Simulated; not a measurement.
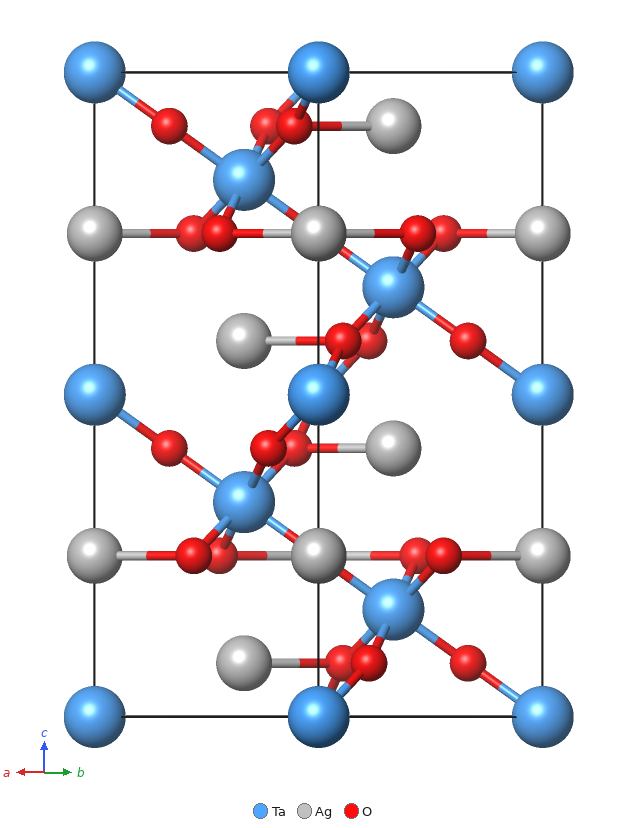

Ball-and-stick drawing of the structure, looking along [110]. The conventional unit cell is drawn as a box.

Lattice: a = 5.522 Å, b = 5.522 Å, c = 13.761 Å, α = 90.00°, β = 90.00°, γ = 120.00°.

The composition is TaAgO₃.

What kind of lattice is this?

Answer. Rhombohedral (trigonal R) lattice; the crystal system is trigonal.

To which atoms is each O bonded?

Answer. Each O has two Ta and one Ag (about 2.0 Å to Ta, 2.4 Å to Ag).

Describe the connectivity.

Answer. The bonds build a three-dimensional framework.

The cell started as a structure listed in the Materials Project. Earlier steps of the study may have refined or changed the cell and positions. It was run through an electronic-structure code as a DFT input.

At this level of theory the cell isn't at rest (stretched, at -7 GPa), so its distances can differ from those at equilibrium, the more so the softer the solid.

The LDA single point behind this (10 atoms in its input) took 7 s of wall time on 2 threads of AMD EPYC 7R13 (Zen 3), with a peak memory of 0.62 GiB. The host was shared, and the program was a development build.
